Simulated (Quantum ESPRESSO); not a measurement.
System: TiPt₃ (space group Pm-3m).

Computed with Quantum ESPRESSO 7.5: plane-wave DFT, no spin polarisation; energies at scaled volumes of the given cell, shape and fractions fixed, counted from the fit's minimum, third-order Birch-Murnaghan fit. All runs: no spin polarisation.

k mesh 7×7×7; occupations Fermi–Dirac; smearing width 0.05 eV; wave cutoff 612.3 eV; density cutoff 4898 eV.

Settings that differ: PBEsol: potentials GBRV-1.5-PBEsol; LDA: potentials GBRV-1.5-LDA.

Predict the energy against volume, with one curve for each functional. The cases: PBEsol; LDA.

The fitted equilibrium volumes, smallest first, are LDA 14.514, PBEsol 14.800 Å³/atom. The fitted bulk moduli, smallest first, are PBEsol 266.7, LDA 284.5 GPa.

PBEsol:
```json
{"volume (Å³/atom)": "13.91", "energy (meV/atom)": "50.64"}
{"volume (Å³/atom)": "14.20", "energy (meV/atom)": "21.70"}
{"volume (Å³/atom)": "14.50", "energy (meV/atom)": "5.27"}
{"volume (Å³/atom)": "14.80", "energy (meV/atom)": "0.00"}
{"volume (Å³/atom)": "15.09", "energy (meV/atom)": "4.58"}
{"volume (Å³/atom)": "15.39", "energy (meV/atom)": "17.99"}
{"volume (Å³/atom)": "15.68", "energy (meV/atom)": "39.09"}
```

LDA:
```json
{"volume (Å³/atom)": "13.91", "energy (meV/atom)": "24.44"}
{"volume (Å³/atom)": "14.20", "energy (meV/atom)": "6.14"}
{"volume (Å³/atom)": "14.50", "energy (meV/atom)": "0.02"}
{"volume (Å³/atom)": "14.80", "energy (meV/atom)": "4.67"}
{"volume (Å³/atom)": "15.09", "energy (meV/atom)": "18.87"}
{"volume (Å³/atom)": "15.39", "energy (meV/atom)": "41.58"}
{"volume (Å³/atom)": "15.68", "energy (meV/atom)": "71.66"}
```

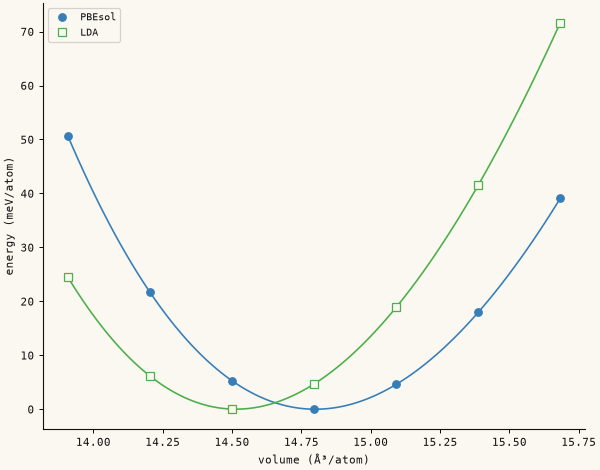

Note: spin-orbit coupling left out, heavy elements.

Wall times with 4 atoms in the input: LDA single point (7 runs), 47 to 70 s each; PBEsol single point (7 runs), 61 s to 1.8 min each; LDA equation of state, 6.2 min; PBEsol equation of state, 10 min. They ran on 2 MPI ranks of Intel Xeon at 2.5 GHz (Skylake/Cascade Lake). Launch command: `OMP_NUM_THREADS=1 mpirun -n 2 pw.x -nk 2 -in pw.in > pw.out`. Each time covers all that its run computed. The hosts were shared with other jobs, which can slow a run.
